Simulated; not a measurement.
# LuHf$_{7}$O$_{16}$ (cell with a defect): what the fields show

```
CELL_PARAMETERS angstrom
4.26782 0.00000 5.27156
-5.16092 5.21212 0.00534
-5.16092 -5.21212 0.00534
ATOMIC_POSITIONS crystal
Lu 0.70781 0.94733 0.48178
Hf 0.70976 0.44540 0.98552
Hf 0.79377 0.01482 0.05527
Hf 0.79084 0.51917 0.55688
Hf 0.29165 0.55514 0.01444
Hf 0.29232 0.05854 0.51580
Hf 0.20861 0.48509 0.44434
Hf 0.20821 0.98524 0.94255
O 0.99094 0.14223 0.38848
O 0.97870 0.63640 0.89382
O 0.51093 0.59359 0.35824
O 0.52576 0.11071 0.86285
O 0.01906 0.36483 0.10421
O 0.03013 0.86247 0.61087
O 0.47399 0.89022 0.12350
O 0.48084 0.40064 0.64505
O 0.33391 0.80000 0.47694
O 0.34873 0.30405 0.97735
O 0.14934 0.51713 0.69546
O 0.15533 0.01685 0.19598
O 0.65531 0.69505 0.02831
O 0.64614 0.20487 0.52281
O 0.85281 0.97566 0.81456
O 0.84513 0.47456 0.30497
```

Spin-polarised.

Theory: DFT PBE, scalar-relativistic, plane waves, PAW.

Core electrons are frozen (PAW), and the valence fields are smoothed inside the atomic spheres.

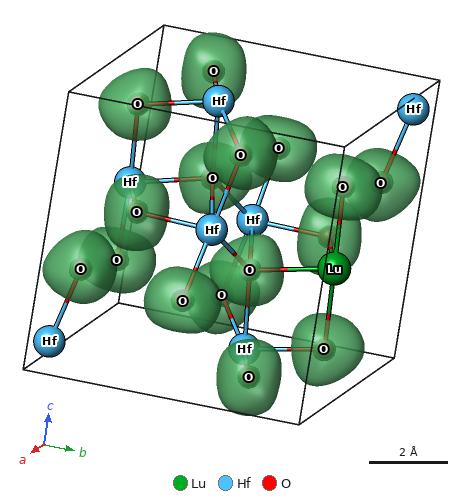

Figure 1. Isosurface of the ELF at 0.6 (green), seen slightly off an axis. Core shells and regions of very low density are left out. Sticks mark near contacts.

Describe the localisation domains.

Answer. The ELF exceeds this value in 16 regions wrapped around O (the valence shell of each), counted in one cell of 24 atoms. Any copies at cell faces, edges or corners count once.


Hf–O (2.02 Å): the ELF peaks at about 0.85 in the valence shell of O, 0.6 Å from its nucleus, and drops to about 0.20 between the two atoms; no shared electron pair shows on this line. Lu–O (2.15 Å): the ELF peaks at about 0.85 in the valence shell of O, 0.6 Å from its nucleus, and drops to about 0.15 between the two atoms; no localised pair shows between them.

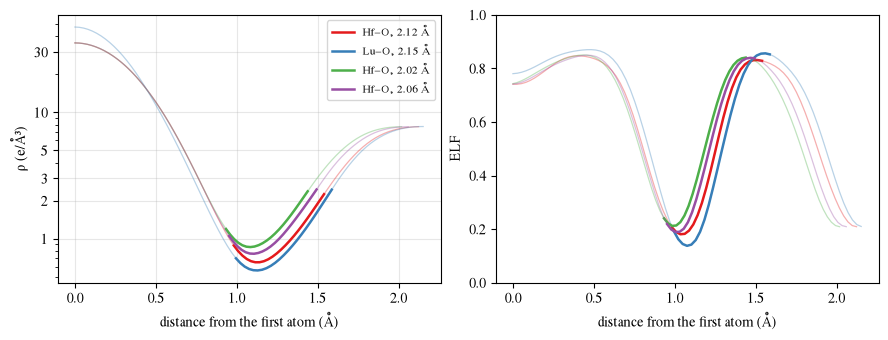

Figure 2. Valence electron density and ELF along straight lines between neighbouring atoms. Thin, pale parts lie inside the atomic spheres.

What can be read from the curves?

Answer. Hf–O (2.12 Å): ρ is about 0.69 e/Å³ halfway; the ELF peaks at about 0.85 in the valence shell of O, 0.6 Å from its nucleus, and drops to about 0.20 between the two atoms: no localised pair shows between them.
Lu–O (2.15 Å): the density is about 0.58 e/Å³ at the midpoint; the ELF peaks at about 0.85 in the valence shell of O, 0.6 Å from its nucleus, and drops to about 0.15 between the two atoms (no localised pair shows between them).
Hf–O (2.02 Å): the density is about 0.93 e/Å³ at the midpoint; the ELF peaks at about 0.85 in the valence shell of O, 0.6 Å from its nucleus, and drops to about 0.20 between the two atoms (no localised pair shows between them).
Hf–O (2.06 Å): ρ is about 0.82 e/Å³ halfway; the ELF peaks at about 0.85 in the valence shell of O, 0.6 Å from its nucleus, and drops to about 0.20 between the two atoms; no shared electron pair shows on this line.

Does the calculation give a band gap?

Answer. It has no gap at the Fermi level at this level of theory.

Timing: the PBE relaxation behind this (24 atoms in its input) needed 2.5 min on 8 threads of Arm Neoverse V1, with a peak memory of 2.1 GiB. Launch command: `dft run input.yaml --threads 8 --pin off --max-ram 16384MiB --backend cpu --events-out ev --progress --plain --runs-dir out`. The host was shared, and the program was a development build.
